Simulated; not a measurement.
# LuPd3 (Pm-3m): phonon calculation by linear response from a Python script

A script is to give a phonon calculation by linear response; the system is LuPd3 (Pm-3m).

Computed with the Python package of the program. Level of theory: DFT PBEsol+D4, plane waves, PAW.

### 1 Starting point

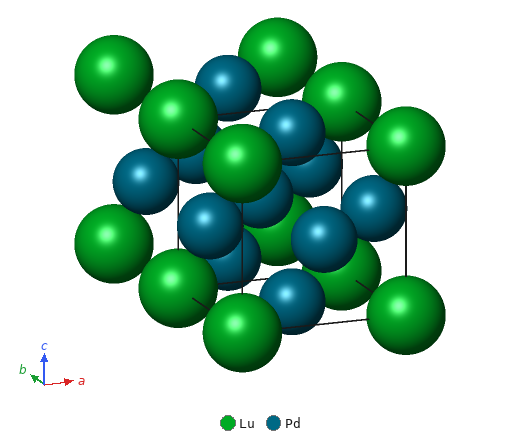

The structure that the script starts from, seen slightly off an axis (lutetium green, palladium blue). 1×2×1 cells are drawn. Atoms on cell faces are repeated.

The script holds or builds the structure itself.

### 2 Script

Input file dfpt.py:

```python
"""DFPT phonons of LuPd3."""

from pathlib import Path

import dft as az
import numpy as np
from pymatgen.core import Lattice, Structure
from pymatgen.io.ase import AseAtomsAdaptor

pmg_structure = Structure(
    Lattice([(4.029, 0.0, 0.0), (0.0, 4.029, 0.0), (0.0, 0.0, 4.029)]),
    ["Lu", "Pd", "Pd", "Pd"],
    [
        (0.0, 0.0, 0.0),
        (0.0, 0.5, 0.5),
        (0.5, 0.0, 0.5),
        (0.5, 0.5, 0.0),
    ],
)
lupd3 = az.Crystal.from_ase(AseAtomsAdaptor.get_atoms(pmg_structure))

calculation = (
    lupd3.calculation()
    .functional("pbesol", dispersion="D4")
    .eigensolver("davidson")
    .occupations("methfessel_paxton", width=0.05)
    .mixing("broyden", ndim=12, beta=0.2)
    .kpoints(10, 10, 10)
    .phonons("dfpt", points=[(0, 0, 0), (0.5, 0, 0.5)])
)
out = calculation.run(threads=1, backend="cpu", runs_dir="runs")
ph = out.phonons

for q in ph.qpoints:
    thz = np.asarray(q.omega_inv_cm) / 33.35641
    print("q = ({:.2f}, {:.2f}, {:.2f})".format(*q.q_frac), np.round(thz, 2) + 0.0, "THz")
```

### 3 What the engine is handed

The engine receives this input:

```yaml
crystal:
  lattice:
    - [4.029, 0.0, 0.0]
    - [0.0, 4.029, 0.0]
    - [0.0, 0.0, 4.029]
  atoms:
    - { symbol: Lu, position: [0.0, 0.0, 0.0] }
    - { symbol: Pd, position: [0.0, 0.5, 0.5] }
    - { symbol: Pd, position: [0.5, 0.0, 0.5] }
    - { symbol: Pd, position: [0.5, 0.5, 0.0] }
kpoints:
  mp_grid:
    grid: [10, 10, 10]
hamiltonian:
  xc: pbesol
  dispersion: d4
scf:
  mixing:
    algorithm: broyden
    beta: 0.2
    ndim: 12
  occupations:
    method: methfessel_paxton
    width: 0.05
  eigensolver:
    kind: davidson
phonons:
  method: dfpt
  qpoints:
    - [0.0, 0.0, 0.0]
    - [0.5, 0.0, 0.5]
```

### 4 Launch

The run is started by

```sh
$ python dfpt.py
```

What it wrote:

```text
DeckWarning: basis.ecutwfc = 420 eV, auto-derived from the records' recommended cutoffs: set by Lu (normal level)
RunWarning: eigensolver did not converge (k=0): 1 band(s) unlocked after 20 sweeps at ethr=1.59e-12 eV (storage-precision floor; scheduled 1.00e-12 eV) (lowest unlocked band 47, counted from 0; max residual 1.43e-2 eV among the unlocked bands, 1.43e-2 eV over [...]
q = (0.00, 0.00, 0.00) [0.   0.   0.   3.4  3.4  3.4  4.04 4.04 4.04 5.3  5.3  5.3 ] THz
q = (0.50, 0.00, 0.50) [2.62 2.66 2.66 2.78 3.28 3.95 3.95 3.95 4.64 4.64 4.97 5.1 ] THz
```

(Warnings from the package without file and line, shortened.)

Run time: 13 min. Hardware: 1 thread of Arm Neoverse V2, shared host; peak memory 1.8 GiB.

Lines on the test bed's own set-up are left out of the output.

### 5 Size and end state of the run

From the engine's report, whether the script printed it or not:

```csv
item,value
SCF cycles in all,20
k-points solved,56
plane waves,1309
bands,48
valence electrons,79
free energy (eV),-35335.96140
Fermi level (eV),19.331
```

### 6 Phonon frequencies

Frequencies in cm⁻¹ (negative: imaginary):

| q | frequencies |
| --- | --- |
| 0.000 0.000 0.000 | 0 0 0 113 113 113 135 135 135 177 177 177 |
| 0.500 0.000 0.500 | 87 89 89 93 109 132 132 132 155 155 166 170 |

### 7 Outcome

| quantity | value |
| --- | --- |
| free energy | -35335.9614 eV (-8833.9903 eV/atom) |
| gap on the mesh | none |
| highest frequency | 177 cm⁻¹ |
| imaginary modes at these points | none |

All modes computed here are real. The highest lies at 177 cm⁻¹ (5.3 THz). The mesh shows no gap. Notes:
- The cell isn't relaxed first, so the values belong to this volume.
- The structure is taken as given; imaginary modes can come from an unrelaxed or unstable start. Phonons of metals also depend on mesh and smearing.
